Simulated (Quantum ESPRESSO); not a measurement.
# Geometry relaxation, with input and output: NbB$_{2}$ (part 2 of 2)

NbB$_{2}$ (P6/mmm, 3 atoms in the cell); Kohn-Sham DFT of a periodic cell, PBEsol, GBRV 1.5 PBEsol, no spin polarisation (Quantum ESPRESSO 7.5); cutoff 612.26 eV, 10×10×8 k-mesh, fermi-dirac of 0.05 eV. The structure derives from an entry of the Crystallography Open Database.

Geometry of the input (Å; fractional positions):
```
3.0860  0.0000  0.0000
-1.5430  2.6726  0.0000
0.0000  0.0000  3.1738
Nb 0.0000  0.0000  0.0000
B  0.6667  0.3333  0.5000
B  0.3333  0.6667  0.5000
```

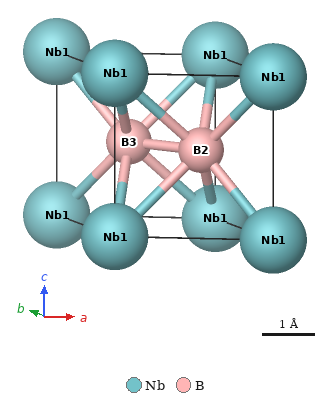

Fig. 1: The starting structure (ball-and-stick view of the cell of the calculation, seen slightly off an axis; atoms are numbered from 1 in the order of the input). An atom can appear more than once, as a periodic image.

The program's output, continued:
```
   -35.8861 -12.3565 -11.9862 -11.7630   6.7468  12.9773  14.0214  14.8954
    16.6730  19.0150  19.7405  22.7698  22.7837  25.5710  26.3728  28.7062

          k = 0.0000 0.3168 0.5002 (   903 PWs)   bands (ev):

   -35.8721 -12.5380 -11.9633 -11.7437   7.4646  12.2491  13.9843  14.6641
    16.6572  19.1123  20.0494  21.8311  21.8625  26.1901  27.5073  29.4226

          k = 0.0000 0.3168-0.6669 (   900 PWs)   bands (ev):

   -35.8663 -12.6114 -11.9538 -11.7356   7.8132  11.8757  14.0246  14.5463
    16.5491  19.4158  20.4390  21.2306  21.4537  26.2367  28.1481  29.5229

          k = 0.0000 0.4752 0.0000 (   903 PWs)   bands (ev):

   -35.8753 -12.2744 -12.0441 -11.8495   6.7874  11.9202  15.0151  15.1655
    15.3944  20.3631  20.8388  21.5213  22.3784  26.2990  26.6792  28.9070

          k = 0.0000 0.4752 0.1667 (   903 PWs)   bands (ev):

   -35.8696 -12.2638 -12.1198 -11.8408   6.9731  11.8321  14.8256  14.9102
    15.5728  20.0198  20.4365  22.3603  22.8896  25.7852  27.0418  29.2266

          k = 0.0000 0.4752 0.3335 (   898 PWs)   bands (ev):

   -35.8559 -12.3058 -12.2306 -11.8197   7.3921  11.7384  14.3373  14.4322
    15.8023  19.9536  19.9925  23.3346  24.3051  24.5239  27.7582  29.4934

          k = 0.0000 0.4752 0.5002 (   900 PWs)   bands (ev):

   -35.8421 -12.4777 -12.2057 -11.7986   7.7370  12.0135  13.7387  13.8244
    15.8108  20.3576  20.4836  23.1135  23.4027  26.1024  27.9045  30.6334

          k = 0.0000 0.4752-0.6669 (   900 PWs)   bands (ev):

   -35.8364 -12.5484 -12.1944 -11.7898   7.8464  12.6905  12.8849  13.6274
    15.7843  20.6264  21.6441  21.8580  23.1681  27.3632  27.4091  30.6606

          k = 0.0000 0.6336 0.0000 (   906 PWs)   bands (ev):

   -35.8504 -12.4733 -12.0086 -11.8968   7.8780  10.6372  14.5921  15.0167
    15.1870  20.1461  21.8270  21.8800  21.9342  26.3078  28.1921  28.2088

          k = 0.0000 0.6336 0.1667 (   900 PWs)   bands (ev):

   -35.8448 -12.4604 -12.0826 -11.8876   8.0117  10.4853  14.7524  14.8040
    15.0900  20.5697  20.7655  22.2085  22.8949  26.5601  27.3548  29.5467

          k = 0.0000 0.6336 0.3335 (   904 PWs)   bands (ev):

   -35.8313 -12.4292 -12.2571 -11.8651   8.1455  10.5050  13.9387  14.8620
    15.3411  20.1865  21.2434  23.1765  23.9619  25.5933  28.0422  31.0039

          k = 0.0000 0.6336 0.5002 (   902 PWs)   bands (ev):

   -35.8177 -12.4292 -12.3951 -11.8425   8.0044  11.1697  13.3024  14.1060
    15.7073  20.8747  21.7443  24.0466  24.2333  25.3833  27.7894  30.8408

          k = 0.0000 0.6336-0.6669 (   906 PWs)   bands (ev):

   -35.8120 -12.4966 -12.3833 -11.8332   7.8976  11.8002  13.0707  13.4197
    15.8442  21.9488  22.2251  22.6970  24.6615  26.2081  26.9966  31.7060

          k = 0.0000-0.7920 0.0000 (   896 PWs)   bands (ev):

   -35.8409 -12.5478 -11.9950 -11.9147   8.7374   9.7221  14.4478  14.8266
    15.1792  20.0666  21.5906  22.1076  22.8556  25.9553  27.4831  28.9936

          k = 0.0000-0.7920 0.1667 (   900 PWs)   bands (ev):

   -35.8353 -12.5343 -12.0680 -11.9053   9.0213   9.3782  14.6830  14.7813
    14.9046  20.7596  20.8276  22.1766  23.5367  25.9038  27.8252  29.4507

          k = 0.0000-0.7920 0.3335 (   902 PWs)   bands (ev):

   -35.8218 -12.5013 -12.2408 -11.8823   8.6948   9.7889  13.7975  14.8141
    15.4314  20.2071  22.3520  22.4786  24.1527  25.7707  28.0807  30.7628

          k = 0.0000-0.7920 0.5002 (   894 PWs)   bands (ev):

   -35.8083 -12.4680 -12.4085 -11.8591   8.1342  10.8114  13.1260  14.1025
    15.9477  21.0148  22.5419  24.1663  24.2641  25.6306  27.1176  31.1527

          k = 0.0000-0.7920-0.6669 (   900 PWs)   bands (ev):

   -35.8027 -12.4766 -12.4541 -11.8496   7.9256  11.4825  12.8844  13.4700
    16.1352  22.3769  22.6254  23.2689  25.2341  25.5715  26.4857  30.0570

          k = 0.1372 0.2376 0.0000 (   897 PWs)   bands (ev):

   -35.9134 -12.0984 -11.9487 -11.7816   5.6862  13.5828  14.8247  15.5513
    15.8857  20.5676  21.0657  21.6290  22.4833  25.7517  26.0042  26.0405

          k = 0.1372 0.2376 0.1667 (   891 PWs)   bands (ev):

   -35.9076 -12.1797 -11.9390 -11.7738   5.9398  13.6902  14.5311  14.8955
    16.6972  19.0712  21.0129  22.2198  23.1162  25.3356  25.8185  25.9857

          k = 0.1372 0.2376 0.3335 (   902 PWs)   bands (ev):

   -35.8936 -12.3697 -11.9171 -11.7550   6.6038  13.2563  13.9647  14.9618
    17.6903  17.7482  20.4568  21.6828  22.9116  25.6660  26.6150  27.0096

          k = 0.1372 0.2376 0.5002 (   898 PWs)   bands (ev):

   -35.8796 -12.5529 -11.8955 -11.7359   7.4001  12.1295  14.2503  14.9577
    17.0139  18.6449  20.5693  20.5911  21.8332  25.7360  27.8129  28.8011

          k = 0.1372 0.2376-0.6669 (   898 PWs)   bands (ev):

   -35.8738 -12.6270 -11.8865 -11.7280   7.8105  11.6221  14.3619  14.9265
    16.8245  19.1657  20.1087  20.6721  21.3628  25.7524  28.1355  29.3859

          k = 0.1372 0.3960 0.0000 (   898 PWs)   bands (ev):

   -35.8859 -12.1674 -12.0592 -11.8505   6.4457  12.5181  14.5057  15.2789
    16.0480  19.9282  20.2696  21.7621  23.4422  25.8154  26.5713  27.7095

          k = 0.1372 0.3960 0.1667 (   902 PWs)   bands (ev):

   -35.8802 -12.1631 -12.1306 -11.8419   6.6516  12.5258  14.2123  14.8948
    16.5969  18.5920  21.3841  22.1099  23.6082  25.1319  26.9490  27.7367

          k = 0.1372 0.3960 0.3335 (   901 PWs)   bands (ev):

   -35.8664 -12.3222 -12.1287 -11.8211   7.1502  12.5052  13.5711  14.6376
    16.5784  18.5176  20.9951  22.6575  24.1306  25.1773  27.2219  27.8713

          k = 0.1372 0.3960 0.5002 (   899 PWs)   bands (ev):

   -35.8525 -12.4986 -12.1036 -11.8001   7.6459  12.4932  13.1527  14.2841
    16.0739  19.5989  20.9314  21.9898  23.3811  26.6748  27.6793  28.6719

          k = 0.1372 0.3960-0.6669 (   900 PWs)   bands (ev):

   -35.8468 -12.5703 -12.0930 -11.7914   7.8467  12.5983  12.9267  14.0774
    15.8977  20.1997  21.2877  21.7278  22.5081  27.1648  28.0844  29.2505

          k = 0.1372 0.5544 0.0000 (   908 PWs)   bands (ev):

   -35.8581 -12.3786 -12.0196 -11.9193   7.4596  11.3219  14.0532  14.8330
    16.3210  19.2813  20.4033  22.3735  23.3506  26.6904  27.1374  29.0979

          k = 0.1372 0.5544 0.1667 (   904 PWs)   bands (ev):

   -35.8525 -12.3665 -12.0942 -11.9099   7.6013  11.2256  13.8651  14.8915
    16.1380  19.0413  21.5412  22.0583  23.4541  26.3259  27.4504  29.6871

          k = 0.1372 0.5544 0.3335 (   903 PWs)   bands (ev):

   -35.8389 -12.3389 -12.2686 -11.8872   7.8527  11.1783  13.5076  14.7972
    15.7266  19.5537  21.5170  23.1529  24.1789  25.2868  28.1689  29.4014

          k = 0.1372 0.5544 0.5002 (   900 PWs)   bands (ev):

   -35.8252 -12.4437 -12.3050 -11.8644   7.9399  11.4947  13.2353  14.2297
    15.5369  20.6614  21.6015  23.2066  24.6197  25.6939  27.9989  29.3977

          k = 0.1372 0.5544-0.6669 (   902 PWs)   bands (ev):

   -35.8196 -12.5127 -12.2930 -11.8549   7.9275  11.7705  13.4752  13.4880
    15.5140  21.5021  22.1539  22.3826  24.2561  26.8835  27.3487  30.0913

          k = 0.1372 0.7128 0.0000 (   902 PWs)   bands (ev):

   -35.8409 -12.5058 -11.9950 -11.9613   8.5827  10.1214  13.7348  14.6088
    16.3182  18.8827  21.3070  22.6161  23.1047  26.7169  28.1444  28.5695

          k = 0.1372 0.7128 0.1667 (   903 PWs)   bands (ev):

   -35.8353 -12.4925 -12.0681 -11.9515   8.7047   9.9490  13.6723  14.8644
    15.7450  19.5766  21.6692  22.1021  23.5396  26.5603  28.1726  29.3177

          k = 0.1372 0.7128 0.3335 (   904 PWs)   bands (ev):

   -35.8219 -12.4603 -12.2408 -11.9277   8.5960  10.1021  13.3800  14.9514
    15.4059  20.3616  22.0251  22.7803  24.0656  25.9838  28.4601  30.2188

          k = 0.1372 0.7128 0.5002 (   901 PWs)   bands (ev):

   -35.8083 -12.4282 -12.4079 -11.9038   8.1930  10.7608  13.0748  14.2739
    15.7425  21.2535  22.5019  23.7252  24.8074  25.5358  27.5015  29.5445

          k = 0.1372 0.7128-0.6669 (   900 PWs)   bands (ev):

   -35.8027 -12.4767 -12.4138 -11.8938   8.0158  11.1053  13.1684  13.7048
    15.8698  22.3096  22.7442  23.2863  25.3629  25.8400  26.5204  28.8813

          k = 0.2744 0.4752 0.0000 (   910 PWs)   bands (ev):

   -35.8611 -12.3148 -12.0239 -11.9569   7.3229  11.7837  13.4770  15.0107
    16.9865  18.7360  19.5754  22.5520  25.1743  25.6398  27.2411  28.7324

          k = 0.2744 0.4752 0.1667 (   905 PWs)   bands (ev):

   -35.8555 -12.3034 -12.0984 -11.9473   7.4671  11.7831  13.1951  14.9352
    17.3320  17.6379  21.3127  22.4719  24.7864  25.0931  28.0834  28.9154

          k = 0.2744 0.4752 0.3335 (   902 PWs)   bands (ev):

   -35.8418 -12.2910 -12.2594 -11.9240   7.7539  11.7579  12.8610  14.7924
    16.1084  18.9587  22.1829  22.8868  24.7861  24.8380  27.7664  29.0759

          k = 0.2744 0.4752 0.5002 (   898 PWs)   bands (ev):

   -35.8281 -12.4496 -12.2438 -11.9006   7.9296  11.6911  13.0389  14.3697
    15.4513  20.4598  22.0408  22.5730  24.8025  26.4430  27.1628  29.0412

          k = 0.2744 0.4752-0.6669 (   890 PWs)   bands (ev):

   -35.8224 -12.5189 -12.2321 -11.8908   7.9654  11.6495  13.6266  13.7179
    15.2618  21.3589  22.1569  22.3080  24.1195  27.5281  27.5918  28.8539

          k = 0.2744 0.6336 0.0000 (   908 PWs)   bands (ev):

   -35.8410 -12.4162 -12.0584 -11.9951   8.4260  10.8862  12.6350  14.9509
    17.6421  17.7522  19.7371  22.5416  25.2664  27.2815  27.7349  29.5355

          k = 0.2744 0.6336 0.1667 (   905 PWs)   bands (ev):

   -35.8354 -12.4035 -12.0682 -12.0477   8.4920  10.8020  12.5684  15.0098
    16.4613  18.7382  20.8528  22.5226  24.8795  26.5179  28.7815  29.5635

          k = 0.2744 0.6336 0.3335 (   902 PWs)   bands (ev):

   -35.8219 -12.3730 -12.2403 -12.0223   8.4869  10.7043  12.6141  15.0334
    15.5500  19.9996  22.4723  22.8277  24.5134  25.7506  28.7865  29.5726

          k = 0.2744 0.6336 0.5002 (   893 PWs)   bands (ev):

   -35.8083 -12.4094 -12.3404 -11.9967   8.2976  10.6519  13.0452  14.6765
    15.2675  21.3678  22.7325  23.5047  25.3901  25.5336  27.6732  28.4846

          k = 0.2744 0.6336-0.6669 (   890 PWs)   bands (ev):

   -35.8027 -12.4769 -12.3279 -11.9860   8.1884  10.6117  13.4836  14.3177
    15.2080  22.1698  22.9887  23.3141  25.4036  26.7540  26.8338  27.5730

          k = 0.2744 0.7920 0.0000 (   908 PWs)   bands (ev):

   -35.8332 -12.4513 -12.1001 -11.9841   9.4503   9.9203  12.3506  14.9776
    17.3557  17.7116  20.6335  21.6925  25.1870  28.3111  28.4300  29.3000

          k = 0.2744 0.7920 0.1667 (   907 PWs)   bands (ev):

   -35.8277 -12.4383 -12.0895 -12.0562   9.6405   9.6416  12.3860  15.0982
    16.0771  19.2840  21.0313  21.9301  24.8348  27.3551  29.3756  29.5603

          k = 0.2744 0.7920 0.3335 (   897 PWs)   bands (ev):

   -35.8142 -12.4065 -12.2273 -12.0629   9.0495  10.0039  12.5603  15.1561
    15.3289  20.7794  22.0203  22.7970  24.4049  26.4519  29.4639  29.5526

          k = 0.2744 0.7920 0.5002 (   888 PWs)   bands (ev):

   -35.8007 -12.3933 -12.3744 -12.0364   8.5406  10.1619  13.0167  14.6140
    15.5097  21.7683  23.1169  23.7813  24.9235  25.7269  27.4715  28.3843

          k = 0.2744 0.7920-0.6669 (   890 PWs)   bands (ev):

   -35.7951 -12.4607 -12.3611 -12.0254   8.3473  10.1633  13.4027  14.3070
    15.5758  22.3182  23.6734  23.9244  25.3680  26.0098  26.8179  26.9684

          k = 0.4115 0.7128 0.0000 (   912 PWs)   bands (ev):

   -35.8303 -12.3707 -12.2143 -11.9800   9.6025  10.5615  11.3162  15.4189
    16.5075  19.1824  19.4023  21.1969  26.8318  27.4587  29.6886  30.7300

          k = 0.4115 0.7128 0.1667 (   914 PWs)   bands (ev):

   -35.8248 -12.3581 -12.2027 -12.0520   9.5417  10.4256  11.4745  15.3297
    15.9753  19.7218  20.4196  21.4491  26.4025  26.9139  29.9380  30.6390

          k = 0.4115 0.7128 0.3335 (   897 PWs)   bands (ev):

   -35.8113 -12.3275 -12.2219 -12.1744   9.2238  10.0872  12.1326  15.2216
    15.3323  20.8298  22.2461  22.3466  25.6078  26.0553  28.5696  30.0101

          k = 0.4115 0.7128 0.5002 (   888 PWs)   bands (ev):

   -35.7979 -12.3875 -12.2965 -12.1459   8.8358   9.7440  13.0387  15.0120
    15.1532  21.8155  23.4586  24.0066  25.2774  25.4571  26.8275  29.0098

          k = 0.4115 0.7128-0.6669 (   888 PWs)   bands (ev):

   -35.7923 -12.4546 -12.2836 -12.1341   8.6740   9.6025  13.4949  14.9268
    15.1019  22.2593  24.2447  24.2932  25.1944  25.8602  25.9937  28.3457

     the Fermi energy is    19.6399 ev

!    total energy              =    -130.81126909 Ry
     estimated scf accuracy    <          1.7E-10 Ry
     smearing contrib. (-TS)   =      -0.00077524 Ry
     internal energy E=F+TS    =    -130.81049385 Ry

     The total energy is F=E-TS. E is the sum of the following terms:
     one-electron contribution =      -5.23109763 Ry
     hartree contribution      =      15.17806830 Ry
     xc contribution           =     -24.57105189 Ry
     ewald contribution        =    -116.18641263 Ry

     convergence has been achieved in   8 iterations

     Forces acting on atoms (cartesian axes, Ry/au):

     atom    1 type  1   force =    -0.00000000   -0.00000000    0.00000000
     atom    2 type  2   force =    -0.00000000    0.00000000   -0.00000000
     atom    3 type  2   force =     0.00000000    0.00000000    0.00000000

     Total force =     0.000000     Total SCF correction =     0.000000

     Computing stress (Cartesian axis) and pressure

          total   stress  (Ry/bohr**3)                   (kbar)     P=      130.30
   0.00063564   0.00000000   0.00000000           93.51        0.00        0.00
   0.00000000   0.00063564   0.00000000            0.00       93.51        0.00
   0.00000000   0.00000000   0.00138596            0.00        0.00      203.88

     BFGS Geometry Optimization
     Energy error            =      4.7E-52 Ry
     Gradient error          =      1.4E-26 Ry/Bohr

     bfgs converged in   1 scf cycles and   0 bfgs steps
     (criteria: energy <  1.0E-05 Ry, force <  4.0E-04 Ry/Bohr)

     End of BFGS Geometry Optimization

     Final energy             =    -130.8112690882 Ry
Begin final coordinates

ATOMIC_POSITIONS (crystal)
Nb               0.0000000000        0.0000000000        0.0000000000
B                0.6666666667        0.3333333333        0.5000000000
B                0.3333333333        0.6666666667        0.5000000000
End final coordinates

=------------------------------------------------------------------------------=
   JOB DONE.
=------------------------------------------------------------------------------=
```

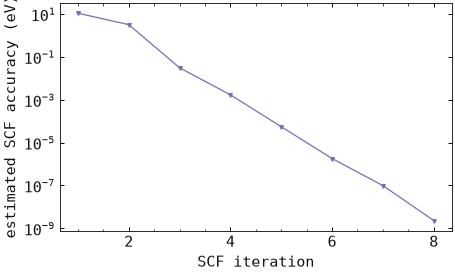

Fig. 2: Convergence of the self-consistent field: estimated SCF accuracy against the iteration. The field takes 8 iterations in all.

The PBEsol relaxation behind this (3 atoms in its input) took 6.9 s (wall time) on 2 MPI ranks of Arm Neoverse V1. Command: `OMP_NUM_THREADS=1 mpirun -n 2 pw.x -nk 2 -in pw.in > pw.out`. The host was shared with other jobs.
